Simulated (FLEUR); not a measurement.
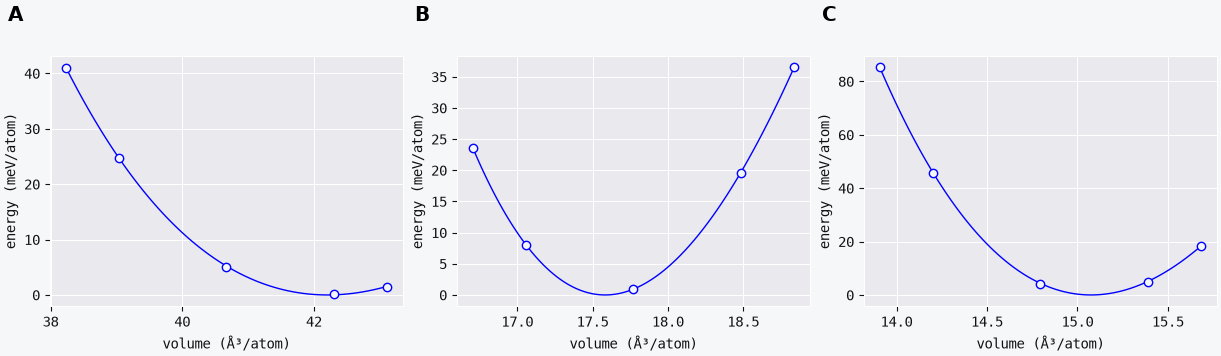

Each panel shows the energy against volume for one of these solids: Au, P6_3/mmc (No. 194); Pb, Fd-3m (No. 227); TiPt₃, Pm-3m (No. 221).

How it was computed, with FLEUR MaX-R8.1 (later development tree): all-electron LAPW DFT, no spin polarisation; energies at scaled volumes of the given cell, shape and fractions fixed, counted from the fit's minimum, third-order Birch-Murnaghan fit. Level: r2SCAN.

Match the panels to the solids.

A is Pb (energy from 0.15 meV/atom to 41.06 meV/atom, V0 42.21 Å³/atom, B0 27.1 GPa); B is Au (energy from 0.93 meV/atom to 36.52 meV/atom, V0 17.58 Å³/atom, B0 153 GPa); C is TiPt₃ (energy from 4.31 meV/atom to 85.27 meV/atom, V0 15.07 Å³/atom, B0 259 GPa).

For Au, limits of the calculation: spin-orbit coupling left out, heavy elements; the atomic fractions, and in a volume scan the shape, are frozen while scaling, which makes layered, chain and framework solids too stiff.

For Pb, limits of the calculation: spin-orbit coupling left out, heavy elements.

For TiPt₃, limits of the calculation: spin-orbit coupling left out, heavy elements.
